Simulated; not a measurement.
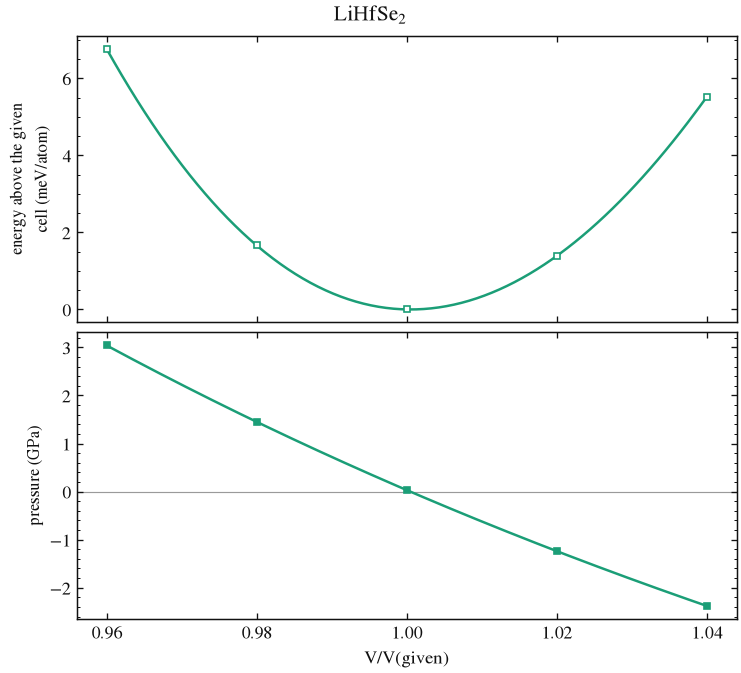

The plot gives the computed energy above the given cell and pressure against V/V(given) for LiHfSe₂, space group P-3m1 (No. 164).

Cell as given: a = 3.628 Å, b = 3.628 Å, c = 6.438 Å, α = 90.00°, β = 90.00°, γ = 120.00°; 4 atoms.

Calculation: plane-wave density functional theory, PAW datasets, Gaussian smearing 0.05 eV: equation of state, the given zero-pressure cell scaled in volume with shape and atoms relaxed (as far as symmetry leaves them free). Level: revPBE with D3(BJ), no spin polarisation. The state reached is without moments.

```
                setting   value
exact exchange fraction       0
          fraction rule   fixed
     exchange screening   0 1/Å
            wave cutoff  420 eV
                 k mesh   8×8×4
```

V(given) is 18.34 Å³/atom.

The numbers behind the figure:

```json
{"V/V(given)": "0.96", "energy above the given cell (meV/atom)": "6.76", "pressure (GPa)": "3.04"}
{"V/V(given)": "0.98", "energy above the given cell (meV/atom)": "1.66", "pressure (GPa)": "1.45"}
{"V/V(given)": "1.00", "energy above the given cell (meV/atom)": "0.00", "pressure (GPa)": "0.03"}
{"V/V(given)": "1.02", "energy above the given cell (meV/atom)": "1.39", "pressure (GPa)": "-1.24"}
{"V/V(given)": "1.04", "energy above the given cell (meV/atom)": "5.52", "pressure (GPa)": "-2.38"}
```

Keep in mind: no spin-orbit coupling, which matters for these elements.

Run times: 5 of the runs behind this (inputs of 4 atoms) took 6.6 to 7 s of wall time each (median 6.9 s), on 4 threads of Arm Neoverse V1. Launch command: `dft run input.yaml --threads 4 --pin off --max-ram 8192MiB --backend cpu --events-out ev --progress --plain --runs-dir out`. The hosts were shared, and the program was a development build.
